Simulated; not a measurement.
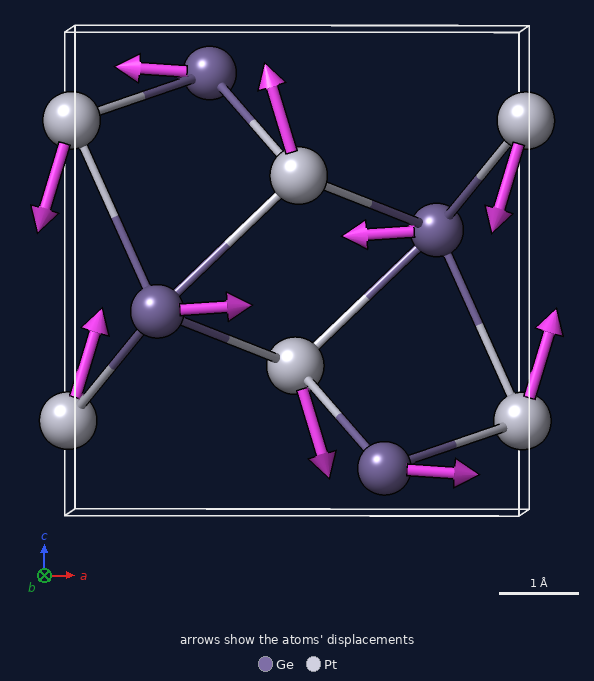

One vibrational mode of a crystal of GePt at the zone centre. The pink arrows are the displacements of the atoms (eigenvector over the root of the mass), of arbitrary overall length and sign. The picture is a ball-and-stick view of the cell of the calculation, seen from a free direction.

These are results of an electronic-structure code, DFT PBE, scalar-relativistic, plane waves, PAW, not measurements. (plane-wave cutoff 420 eV; k-point mesh 6 × 10 × 6; occupations fermi dirac; smearing width 0.15 eV; no spin polarisation)

The frequencies depend somewhat on the k-mesh and the smearing.

Give the symmetry, activity and frequency of this mode.

This is the A_g mode at 98 cm⁻¹, optical level 6 of 21, counted from below, Raman-active by symmetry. Atoms of one kind move against one another, with no net shift of any sublattice; the kinetic energy is shared as Pt 81 %, Ge 19 %.

The PBE phonon run behind this took 43 min on one thread of Intel Xeon 6975P-C (Granite Rapids), with a peak memory of 2.2 GiB. The host was shared, and the program was a development build.
